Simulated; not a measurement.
# Geometry relaxation, with input and output: Zr$_{7}$PO$_{16}$ (charge +1) (part 1 of 4)

- system: Zr$_{7}$PO$_{16}$ (defect cell, 24 atoms in the cell, total charge +1)
- method: DFT PBE, scalar-relativistic, plane waves, PAW, no spin polarisation

The structure derives from a Materials Project entry. It belongs to a series of runs on one base structure; here: P_Zr, charge +1, atoms relaxed at the host's cell. Figures and captions count atoms from 1; the log counts them from 0 in places.

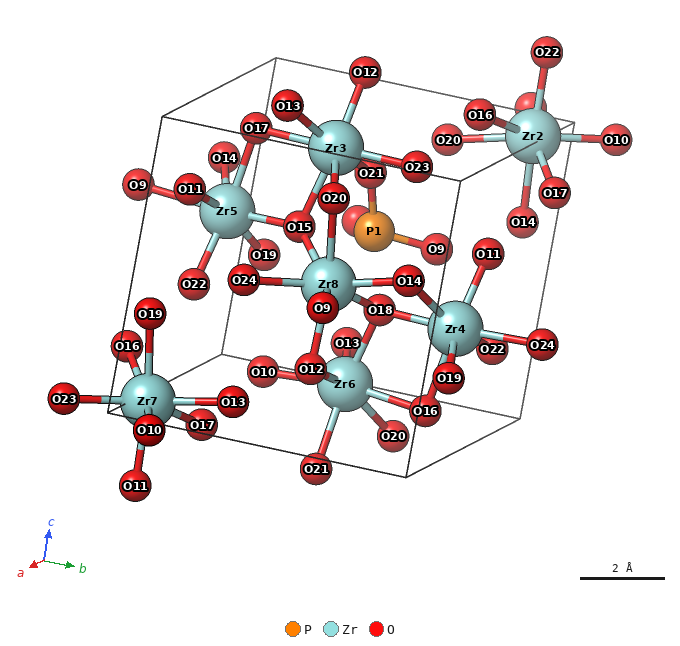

**Figure 1.** The starting structure (ball-and-stick view of the cell of the calculation, seen slightly off an axis; bonded neighbours outside the cell are drawn too; atoms are numbered from 1 in the order of the input).

**Key numbers**

| quantity | value |
| --- | --- |
| outcome | converged |
| electrons treated | 184 |
| free energy | −39170.0228 eV |
| Fermi energy | 11.300 eV |
| gap on the k-point mesh | 4.16 eV |
| final volume | 288.46 Å³ |
| largest force (length of the vector) at the end | 0.013 eV/Å |
| hardware | 8 threads of Arm Neoverse V1, 24 GiB of memory available, shared host |
| wall time | 55 s (CPU time 7 min) |
| peak memory | 0.97 GiB |

**Input file**
```yaml
crystal:
  lattice:
    - [-4.2974407752, 0.0, -5.2917550981]
    - [5.189566491, 5.2420801573, -0.0119863926]
    - [5.189566491, -5.2420801573, -0.0119863926]
  atoms:
    - { symbol: P, position: [0.1665057898, 0.4743648394, 0.5511454266] }
    - { symbol: Zr, position: [0.2120816952, 0.9451214092, 0.9841259269] }
    - { symbol: Zr, position: [0.7184002675, 0.4855469885, 0.9444777872] }
    - { symbol: Zr, position: [0.7081149105, 0.9740531333, 0.4387003991] }
    - { symbol: Zr, position: [0.3022293147, 0.0340816118, 0.5500728591] }
    - { symbol: Zr, position: [0.2838405051, 0.5099999431, 0.0669350077] }
    - { symbol: Zr, position: [0.7944362976, 0.0545452178, 0.0112985347] }
    - { symbol: Zr, position: [0.7685766774, 0.5592821331, 0.5095402348] }
    - { symbol: O, position: [0.1573197539, 0.6837354358, 0.5347120999] }
    - { symbol: O, position: [0.1511396181, 0.1943718466, 0.0137605766] }
    - { symbol: O, position: [0.6535145529, 0.0169323585, 0.6897071793] }
    - { symbol: O, position: [0.6434838404, 0.5098874806, 0.1891953187] }
    - { symbol: O, position: [0.9682665596, 0.3868345921, 0.1152859016] }
    - { symbol: O, position: [0.9814886164, 0.8853483351, 0.6349476758] }
    - { symbol: O, position: [0.5457904685, 0.3562516179, 0.6164990899] }
    - { symbol: O, position: [0.5155197888, 0.8617593987, 0.0987229512] }
    - { symbol: O, position: [0.4743258288, 0.1352406272, 0.8858298671] }
    - { symbol: O, position: [0.4902177981, 0.6461757243, 0.3871745399] }
    - { symbol: O, position: [0.0032602797, 0.07920493, 0.3531870045] }
    - { symbol: O, position: [0.0282470102, 0.6106750342, 0.8624645595] }
    - { symbol: O, position: [0.3358080207, 0.4840705532, 0.7850083539] }
    - { symbol: O, position: [0.3637638492, 0.9902668837, 0.3061236079] }
    - { symbol: O, position: [0.8516569626, 0.801246967, 0.9756366682] }
    - { symbol: O, position: [0.8820115944, 0.3210029388, 0.49544843] }
  host:
    lattice:
      - [5.189566491, 0.0, -0.0119863926]
      - [0.0, 5.2420801573, 0.0]
      - [-0.8921257158, 0.0, 5.3037414908]
    atoms:
      - { symbol: Zr, position: [0.7242321852, 0.9562064421, 0.7899661589] }
      - { symbol: Zr, position: [0.7242321852, 0.5437935579, 0.2899661589] }
      - { symbol: Zr, position: [0.2757678148, 0.4562064421, 0.7100338411] }
      - { symbol: Zr, position: [0.2757678148, 0.0437935579, 0.2100338411] }
      - { symbol: O, position: [0.0649840334, 0.1736495758, 0.8500018291] }
      - { symbol: O, position: [0.0649840334, 0.3263504242, 0.3500018291] }
      - { symbol: O, position: [0.5490158619, 0.2567540134, 0.0244693451] }
      - { symbol: O, position: [0.4509841381, 0.7567540134, 0.4755306549] }
      - { symbol: O, position: [0.5490158619, 0.2432459866, 0.5244693451] }
      - { symbol: O, position: [0.4509841381, 0.7432459866, 0.9755306549] }
      - { symbol: O, position: [0.9350159666, 0.6736495758, 0.6499981709] }
      - { symbol: O, position: [0.9350159666, 0.8263504242, 0.1499981709] }
total_charge: 1
basis:
  ecutwfc: 420
  xc_grid: 2
kpoints:
  mp_grid: { grid: [2, 2, 2], shift: [0.5, 0.5, 0.5] }
hamiltonian:
  xc: pbe
scf:
  occupations: { method: gaussian, width: 0.02 }
output:
  forces: true
  stress: false
  eigenvalues: true
  charged_corrections:
    defect_position: [0.21003384, 0.44523623, 0.48902979]
    epsilon: [[24.6542, 0.0, 1.482], [0.0, 22.8671, 0.0], [1.482, 0.0, 18.4936]]
  write_density: true
  write_potential: true
  elf: true
  volumetric_format: npy
relax:
  adjacent_minimum: "off"
  f_tol: 0.03
  max_steps: 40
```

Command:
```bash
dft run input.yaml --threads 8 --pin off --max-ram 16384MiB --backend cpu --events-out ev --progress --plain --runs-dir out
```

**What the program printed**
```
Engine: dft, aarch64-unknown-linux-gnu
Pseudopotentials: kind: paw
Pseudopotential: P, paw, valence charge 5, recommended cutoff 420 eV (normal), P.paw
Pseudopotential: Zr, paw, valence charge 12, recommended cutoff 420 eV (normal), Zr.paw
Pseudopotential: O, paw, valence charge 6, recommended cutoff 420 eV (normal), O.paw
Functional definition: PBE
  parameter kappa = 0.804
  parameter beta = 0.06672455060314922
  exchange = pbe_x(kappa = kappa, mu = beta*pi^2/3)
  correlation = pbe_c(beta = beta)
Crystal: 24 atoms, lattice volume = 288.455 Å³
Basis set: ecut = 420 eV, 5661 PW (Γ), exchange–correlation on 96×100×100 points (8 copies of the dense FFT grid, shifted against one another)
Bands: 116, of which v1, the nominal top of the filled ones, is band 92 counted from 1 (91 counted from 0)
Symmetry: 1 space group operations
Space group: P1 (ITA 1), of the structure as read, at distance tolerance 6.6e-5 Å
k-points: 4 of 8 (time reversal used)
Non-local potential: P, projectors of the file, l = 0: 2, l = 1: 2, l = 2: 2
Non-local potential: Zr, projectors of the file, l = 0: 3, l = 1: 2, l = 2: 2, l = 3: 2
Non-local potential: O, projectors of the file, l = 0: 2, l = 1: 2, l = 2: 1
PAW form: soft (Blöchl's): semilocal exchange-correlation on the pseudo side does not see the compensation charge
PAW one-centre angular grid: P, 110 points (default); XC on 64 Gauss nodes
PAW one-centre angular grid: Zr, 590 points (default); XC on 64 Gauss nodes
PAW one-centre angular grid: O, 110 points (default); XC on 64 Gauss nodes
Initial density: superposition of atomic densities (neutral atoms scaled as one to the charged cell's electrons: chi_scale 0, normalization atom), corrected by the library's trained network
Initial wavefunctions: pseudopotential atomic-orbital guess
Functional: x = pbe(κ = 0.804, μ = 0.2195149727645171), c = pbe(β = 0.06672455060314922)
SCF iter   1: F=—  HF=-39168.665867 eV  |F-HF|=—  |Δ(HF+E_count)|=         —  Δρ=2.50e-2  dr2=3.93e0  ethr=1.77e-3  ⟨swp⟩=6.0  Hψ=1720  notcnv=0  defer=58
preconditioner: auto → Resta (q_TF=auto, 2.531 Å⁻¹)  ε∞=4.1  [insulator: Δε(μ)=1.927 eV  Ē_g=16.313 eV  σ=0.020 eV  W_gap=1.00  n_scr=74 (ndim 8)  ℏωp=28.5 eV  f_vac=0.035  D(μ)=0.00/eV (n_scr^D=0)  ε∞_Penn≈4.1]
SCF iter   2: F=—  HF=-39167.699576 eV  |F-HF|=—  |Δ(HF+E_count)|=   9.66e-1  Δρ=1.02e-2  dr2=4.77e-1  ethr=1.77e-3  ⟨swp⟩=3.0  Hψ=752  notcnv=0  defer=76
SCF iter   3: F=—  HF=-39167.582365 eV  |F-HF|=—  |Δ(HF+E_count)|=   1.17e-1  Δρ=5.11e-3  dr2=6.53e-2  ethr=2.59e-4  ⟨swp⟩=3.2  Hψ=777  notcnv=0  defer=72
SCF iter   4: F=—  HF=-39167.569910 eV  |F-HF|=—  |Δ(HF+E_count)|=   1.25e-2  Δρ=2.32e-3  dr2=1.43e-2  ethr=3.55e-5  ⟨swp⟩=2.5  Hψ=643  notcnv=0  defer=72
SCF iter   5: F=—  HF=-39167.570359 eV  |F-HF|=—  |Δ(HF+E_count)|=   4.50e-4  Δρ=2.36e-3  dr2=1.73e-2  ethr=7.76e-6  ⟨swp⟩=3.0  Hψ=702  notcnv=0  defer=72
SCF iter   6: F=—  HF=-39167.568162 eV  |F-HF|=—  |Δ(HF+E_count)|=   2.20e-3  Δρ=7.21e-4  dr2=2.52e-3  ethr=7.76e-6  ⟨swp⟩=2.0  Hψ=602  notcnv=0  defer=72
SCF iter   7: F=—  HF=-39167.567842 eV  |F-HF|=—  |Δ(HF+E_count)|=   3.20e-4  Δρ=3.74e-4  dr2=3.82e-4  ethr=1.37e-6  ⟨swp⟩=2.0  Hψ=600  notcnv=0  defer=72
SCF iter   8: F=—  HF=-39167.567812 eV  |F-HF|=—  |Δ(HF+E_count)|=   2.97e-5  Δρ=1.43e-4  dr2=9.07e-5  ethr=2.08e-7  ⟨swp⟩=2.0  Hψ=614  notcnv=0  defer=72
SCF iter   9: F=-39167.567799 eV  HF=-39167.567801 eV  |F-HF|=1.91e-6  |Δ(HF+E_count)|=   1.11e-5  Δρ=4.57e-5  dr2=5.18e-6  ethr=1.22e-8  ⟨swp⟩=22.8  Hψ=5011  notcnv=0
SCF 1 converged in 9 iterations: F = -39167.567799 eV  dr2 = 5.18e-6
  greatest PAW one-centre occupation: 0.995 electrons in one spin orbital (limit 2), on the Zr atom at site 7 (counted from 0), in its partial waves of l = 0
relax step   1: F+E_penalty+E_count = -39167.56779897 eV  Δ(F+E_penalty+E_count) = +0.000e0 eV  max|allowed force component| = 1.714e0 eV/Å  Δτ_max = 0.0000 Å  (9 SCF iters, dr2 threshold 2.25e-5 eV, accepted)
Initial density: handed on by an earlier stage of this run
Initial wavefunctions: those handed on with the density
iter 1 solved again at ethr=1.09e-4 eV; its pass at ethr=3.10e-3 eV (dr2=2.00e-1 eV) is discarded
SCF iter   1: F=—  HF=-39167.949326 eV  |F-HF|=—  |Δ(HF+E_count)|=         —  Δρ=1.06e-2  dr2=1.98e-1  ethr=1.09e-4  ⟨swp⟩=2.0  Hψ=1518  notcnv=0  defer=71
preconditioner: auto → Resta (q_TF=auto, 2.531 Å⁻¹)  ε∞=4.1  [insulator: Δε(μ)=1.151 eV  Ē_g=16.313 eV  σ=0.020 eV  W_gap=1.00  n_scr=74 (ndim 8)  ℏωp=28.5 eV  f_vac=0.036  D(μ)=0.00/eV (n_scr^D=0)  ε∞_Penn≈4.1]
SCF iter   2: F=—  HF=-39167.924952 eV  |F-HF|=—  |Δ(HF+E_count)|=   2.44e-2  Δρ=5.92e-3  dr2=5.55e-2  ethr=1.07e-4  ⟨swp⟩=3.2  Hψ=662  notcnv=0  defer=71
SCF iter   3: F=—  HF=-39167.921021 eV  |F-HF|=—  |Δ(HF+E_count)|=   3.93e-3  Δρ=3.40e-3  dr2=2.70e-2  ethr=3.02e-5  ⟨swp⟩=2.2  Hψ=707  notcnv=0  defer=71
SCF iter   4: F=—  HF=-39167.918315 eV  |F-HF|=—  |Δ(HF+E_count)|=   2.71e-3  Δρ=7.89e-4  dr2=1.54e-3  ethr=1.47e-5  ⟨swp⟩=2.8  Hψ=646  notcnv=0  defer=71
SCF iter   5: F=—  HF=-39167.918273 eV  |F-HF|=—  |Δ(HF+E_count)|=   4.18e-5  Δρ=3.50e-4  dr2=2.79e-4  ethr=8.39e-7  ⟨swp⟩=2.8  Hψ=624  notcnv=0  defer=71
SCF iter   6: F=—  HF=-39167.918308 eV  |F-HF|=—  |Δ(HF+E_count)|=   3.48e-5  Δρ=1.28e-4  dr2=3.65e-5  ethr=5.43e-8  ⟨swp⟩=20.0  Hψ=4657  notcnv=0
SCF iter   7: F=-39167.918320 eV  HF=-39167.918319 eV  |F-HF|=7.82e-7  |Δ(HF+E_count)|=   1.17e-5  Δρ=5.66e-5  dr2=7.72e-6  ethr=1.98e-8  ⟨swp⟩=13.0  Hψ=4385  notcnv=0
SCF 2 converged in 7 iterations: F = -39167.918320 eV  dr2 = 7.72e-6
relax step   2: F+E_penalty+E_count = -39167.91832008 eV  Δ(F+E_penalty+E_count) = -3.505e-1 eV  max|allowed force component| = 1.044e0 eV/Å  Δτ_max = 0.1681 Å  (7 SCF iters, dr2 threshold 1.00e-4 eV, accepted)
SCF iter   1: F=—  HF=-39168.285165 eV  |F-HF|=—  |Δ(HF+E_count)|=         —  Δρ=1.54e-2  dr2=4.35e-1  ethr=1.36e-3  ⟨swp⟩=5.2  Hψ=1135  notcnv=0  defer=41
preconditioner: auto → Resta (q_TF=auto, 2.531 Å⁻¹)  ε∞=4.1  [insulator: Δε(μ)=2.042 eV  Ē_g=16.315 eV  σ=0.020 eV  W_gap=1.00  n_scr=74 (ndim 8)  ℏωp=28.5 eV  f_vac=0.038  D(μ)=0.00/eV (n_scr^D=0)  ε∞_Penn≈4.1]
SCF iter   2: F=—  HF=-39168.228322 eV  |F-HF|=—  |Δ(HF+E_count)|=   5.68e-2  Δρ=8.14e-3  dr2=9.71e-2  ethr=2.36e-4  ⟨swp⟩=3.0  Hψ=781  notcnv=0  defer=65
SCF iter   3: F=—  HF=-39168.219179 eV  |F-HF|=—  |Δ(HF+E_count)|=   9.14e-3  Δρ=4.23e-3  dr2=3.61e-2  ethr=5.28e-5  ⟨swp⟩=2.2  Hψ=660  notcnv=0  defer=65
SCF iter   4: F=—  HF=-39168.215815 eV  |F-HF|=—  |Δ(HF+E_count)|=   3.36e-3  Δρ=9.91e-4  dr2=2.45e-3  ethr=1.96e-5  ⟨swp⟩=2.2  Hψ=693  notcnv=0  defer=65
SCF iter   5: F=—  HF=-39168.215826 eV  |F-HF|=—  |Δ(HF+E_count)|=   1.06e-5  Δρ=4.43e-4  dr2=4.11e-4  ethr=1.33e-6  ⟨swp⟩=2.0  Hψ=697  notcnv=0  defer=65
SCF iter   6: F=—  HF=-39168.215917 eV  |F-HF|=—  |Δ(HF+E_count)|=   9.07e-5  Δρ=1.91e-4  dr2=8.47e-5  ethr=2.23e-7  ⟨swp⟩=2.0  Hψ=655  notcnv=0  defer=65
SCF iter   7: F=-39168.215934 eV  HF=-39168.215934 eV  |F-HF|=3.16e-7  |Δ(HF+E_count)|=   1.78e-5  Δρ=8.64e-5  dr2=1.84e-5  ethr=3.70e-8  ⟨swp⟩=20.8  Hψ=4941  notcnv=0
SCF 3 converged in 7 iterations: F = -39168.215934 eV  dr2 = 1.84e-5
relax step   3: F+E_penalty+E_count = -39168.21593404 eV  Δ(F+E_penalty+E_count) = -2.976e-1 eV  max|allowed force component| = 8.163e-1 eV/Å  Δτ_max = 0.1951 Å  (7 SCF iters, dr2 threshold 6.82e-5 eV, accepted)
SCF iter   1: F=—  HF=-39168.642635 eV  |F-HF|=—  |Δ(HF+E_count)|=         —  Δρ=1.37e-2  dr2=2.65e-1  ethr=1.90e-3  ⟨swp⟩=5.0  Hψ=1023  notcnv=0  defer=68
preconditioner: auto → Resta (q_TF=auto, 2.531 Å⁻¹)  ε∞=4.1  [insulator: Δε(μ)=2.937 eV  Ē_g=16.318 eV  σ=0.020 eV  W_gap=1.00  n_scr=74 (ndim 8)  ℏωp=28.5 eV  f_vac=0.039  D(μ)=0.00/eV (n_scr^D=0)  ε∞_Penn≈4.1]
SCF iter   2: F=—  HF=-39168.598705 eV  |F-HF|=—  |Δ(HF+E_count)|=   4.39e-2  Δρ=7.10e-3  dr2=6.57e-2  ethr=1.44e-4  ⟨swp⟩=2.8  Hψ=754  notcnv=0  defer=73
SCF iter   3: F=—  HF=-39168.594274 eV  |F-HF|=—  |Δ(HF+E_count)|=   4.43e-3  Δρ=3.35e-3  dr2=2.78e-2  ethr=3.57e-5  ⟨swp⟩=3.0  Hψ=669  notcnv=0  defer=73
SCF iter   4: F=—  HF=-39168.590719 eV  |F-HF|=—  |Δ(HF+E_count)|=   3.55e-3  Δρ=6.92e-4  dr2=1.07e-3  ethr=1.51e-5  ⟨swp⟩=2.5  Hψ=677  notcnv=0  defer=73
SCF iter   5: F=—  HF=-39168.590912 eV  |F-HF|=—  |Δ(HF+E_count)|=   1.93e-4  Δρ=3.85e-4  dr2=3.31e-4  ethr=5.79e-7  ⟨swp⟩=2.0  Hψ=704  notcnv=0  defer=73
SCF iter   6: F=—  HF=-39168.590918 eV  |F-HF|=—  |Δ(HF+E_count)|=   5.98e-6  Δρ=1.20e-4  dr2=3.30e-5  ethr=5.43e-8  ⟨swp⟩=20.2  Hψ=4737  notcnv=0
SCF iter   7: F=-39168.590928 eV  HF=-39168.590933 eV  |F-HF|=4.27e-6  |Δ(HF+E_count)|=   1.45e-5  Δρ=6.69e-5  dr2=1.16e-5  ethr=1.80e-8  ⟨swp⟩=13.0  Hψ=4437  notcnv=0
SCF 4 converged in 7 iterations: F = -39168.590928 eV  dr2 = 1.16e-5
relax step   4: F+E_penalty+E_count = -39168.59092845 eV  Δ(F+E_penalty+E_count) = -3.750e-1 eV  max|allowed force component| = 1.521e0 eV/Å  Δτ_max = 0.1915 Å  (7 SCF iters, dr2 threshold 1.00e-4 eV, accepted)
iter 1 solved again at ethr=3.04e-4 eV; its pass at ethr=3.10e-3 eV (dr2=5.60e-1 eV) is discarded
SCF iter   1: F=—  HF=-39169.538383 eV  |F-HF|=—  |Δ(HF+E_count)|=         —  Δρ=2.09e-2  dr2=5.59e-1  ethr=3.04e-4  ⟨swp⟩=2.0  Hψ=1980  notcnv=0  defer=61
preconditioner: auto → Resta (q_TF=auto, 2.531 Å⁻¹)  ε∞=4.0  [insulator: Δε(μ)=3.902 eV  Ē_g=16.429 eV  σ=0.020 eV  W_gap=1.00  n_scr=74 (ndim 8)  ℏωp=28.5 eV  f_vac=0.041  D(μ)=0.00/eV (n_scr^D=0)  ε∞_Penn≈4.0]
SCF iter   2: F=—  HF=-39169.471523 eV  |F-HF|=—  |Δ(HF+E_count)|=   6.69e-2  Δρ=1.10e-2  dr2=1.60e-1  ethr=3.04e-4  ⟨swp⟩=3.2  Hψ=635  notcnv=0  defer=61
SCF iter   3: F=—  HF=-39169.465904 eV  |F-HF|=—  |Δ(HF+E_count)|=   5.62e-3  Δρ=4.52e-3  dr2=4.86e-2  ethr=8.71e-5  ⟨swp⟩=3.0  Hψ=701  notcnv=0  defer=69
SCF iter   4: F=—  HF=-39169.456484 eV  |F-HF|=—  |Δ(HF+E_count)|=   9.42e-3  Δρ=9.22e-4  dr2=1.71e-3  ethr=2.64e-5  ⟨swp⟩=2.0  Hψ=739  notcnv=0  defer=69
SCF iter   5: F=—  HF=-39169.456841 eV  |F-HF|=—  |Δ(HF+E_count)|=   3.57e-4  Δρ=4.89e-4  dr2=5.40e-4  ethr=9.29e-7  ⟨swp⟩=2.0  Hψ=651  notcnv=0  defer=69
SCF iter   6: F=—  HF=-39169.456833 eV  |F-HF|=—  |Δ(HF+E_count)|=   7.97e-6  Δρ=1.23e-4  dr2=3.39e-5  ethr=5.43e-8  ⟨swp⟩=19.2  Hψ=4869  notcnv=0
SCF iter   7: F=-39169.456850 eV  HF=-39169.456858 eV  |F-HF|=8.05e-6  |Δ(HF+E_count)|=   2.50e-5  Δρ=7.24e-5  dr2=1.27e-5  ethr=1.84e-8  ⟨swp⟩=13.0  Hψ=4499  notcnv=0
SCF 5 converged in 7 iterations: F = -39169.456850 eV  dr2 = 1.27e-5
relax step   5: F+E_penalty+E_count = -39169.45684970 eV  Δ(F+E_penalty+E_count) = -8.659e-1 eV  max|allowed force component| = 9.278e-1 eV/Å  Δτ_max = 0.2000 Å  (7 SCF iters, dr2 threshold 1.00e-4 eV, accepted)
iter 1 solved again at ethr=4.19e-4 eV; its pass at ethr=3.10e-3 eV (dr2=7.71e-1 eV) is discarded
```
